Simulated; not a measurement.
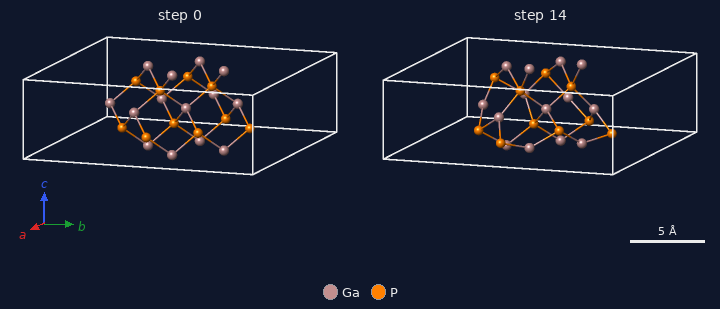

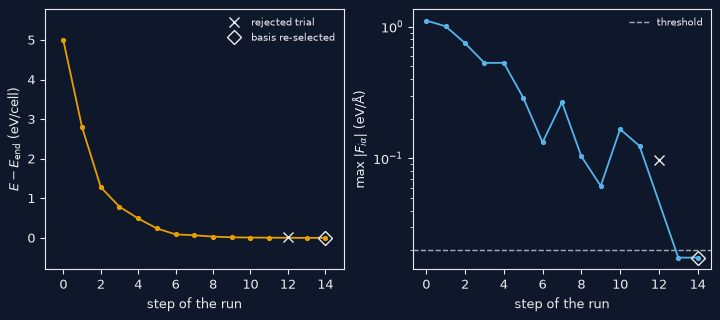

First and last geometry of a relaxation of a wire of composition GaP, with the history of the run. A ball-and-stick model of the cell of the calculation, with the vacuum cut short (origin shifted), seen slightly off an axis.

Case: wire along [0 0 1], 20 atoms a period.

The calculation used an electronic-structure code, DFT PBE, scalar-relativistic, plane waves, PAW.

Input
```yaml
crystal:
  lattice:
    - [18.6, 0.0, 0.0]
    - [0.0, 18.9, 0.0]
    - [0.0, 0.0, 5.5050736298]
  atoms:
    - { symbol: Ga, position: [0.241024762, 0.5364092171, 0.0], spin: 0.3 }
    - { symbol: Ga, position: [0.5369964626, 0.2451354801, 0.0], spin: 0.3 }
    - { symbol: Ga, position: [0.5369964626, 0.5364092171, 0.0], spin: 0.3 }
    - { symbol: P, position: [0.3150176872, 0.6092276514, 0.75], spin: 0.3 }
    - { symbol: P, position: [0.6109893877, 0.3179539144, 0.75], spin: 0.3 }
    - { symbol: P, position: [0.6109893877, 0.6092276514, 0.75], spin: 0.3 }
    - { symbol: Ga, position: [0.5369964626, 0.3907723486, 0.5], spin: 0.3 }
    - { symbol: Ga, position: [0.5369964626, 0.6820460856, 0.5], spin: 0.3 }
    - { symbol: P, position: [0.3150176872, 0.4635907829, 0.25], spin: 0.3 }
    - { symbol: P, position: [0.6109893877, 0.4635907829, 0.25], spin: 0.3 }
    - { symbol: Ga, position: [0.3890106123, 0.5364092171, 0.5], spin: 0.3 }
    - { symbol: Ga, position: [0.6849823128, 0.5364092171, 0.5], spin: 0.3 }
    - { symbol: P, position: [0.4630035374, 0.3179539144, 0.25], spin: 0.3 }
    - { symbol: P, position: [0.4630035374, 0.6092276514, 0.25], spin: 0.3 }
    - { symbol: Ga, position: [0.3890106123, 0.3907723486, 0.0], spin: 0.3 }
    - { symbol: Ga, position: [0.3890106123, 0.6820460856, 0.0], spin: 0.3 }
    - { symbol: Ga, position: [0.6849823128, 0.3907723486, 0.0], spin: 0.3 }
    - { symbol: P, position: [0.4630035374, 0.4635907829, 0.75], spin: 0.3 }
    - { symbol: P, position: [0.4630035374, 0.7548645199, 0.75], spin: 0.3 }
    - { symbol: P, position: [0.758975238, 0.4635907829, 0.75], spin: 0.3 }
basis:
  ecutwfc: 420
kpoints:
  mp_grid: { grid: [1, 1, 6] }
hamiltonian:
  xc: pbe
scf:
  occupations: { method: gaussian, width: 0.05 }
  lower_state_search: "off"
output:
  forces: true
  stress: true
  eigenvalues: true
  populations: true
  write_density: true
  write_potential: true
  elf: true
  volumetric_format: npy
magnetization:
  spin_polarized: true
relax:
  adjacent_minimum: "off"
  f_tol: 0.02
  max_steps: 45
  cell: { fix: [a, b, alpha, beta, gamma], stress_tol: 0.03 }
```

Command:
```bash
dft run input.yaml --threads 4 --pin off --max-ram 11264MiB --backend cpu --events-out ev --progress --plain --runs-dir out
```

Read the history and describe the run.

It converged. Over 12 accepted moves (14 points after the start) the energy falls by 4.989 eV per cell of the calculation. Largest force component: 1.1 eV/Å at the start, 0.018 eV/Å at the end. The line search rejected the trial step at point 12 of the run, counted from 0. The SCF was repeated once at an unchanged geometry on a basis and grid sized afresh for the cell, which shifted the energy by 0.6 meV per cell of the calculation at most. The largest moves relative to the centre of the atoms, 0.92 Å, are those of Ga1 and Ga2. By element the largest moves are Ga 0.92 Å, P 0.58 Å. Along the periodic axis the drawn cell goes c 5.505 → 5.468 Å (−0.7 %). Near-neighbour distances that change, for instance: Ga1–P4 2.384 → 2.216 Å, Ga16–P19 2.384 → 2.242 Å, Ga1–P9 2.384 → 2.252 Å, Ga12–P20 2.384 → 2.274 Å. Bond angles that change, for instance: P4–Ga1–P9 109.5° → 164.8°, Ga8–P19–Ga16 109.5° → 81.7°, P14–Ga16–P19 109.5° → 134.0°. The program noted that the starting moments weren't kept. The run may lie on a higher electronic state than the lowest, so the end point isn't shown to be the ground-state structure. The run took 32 min on 4 threads of Intel(R) Xeon(R) Processor @ 2.70GHz (shared host), peak memory 4.8 GiB.
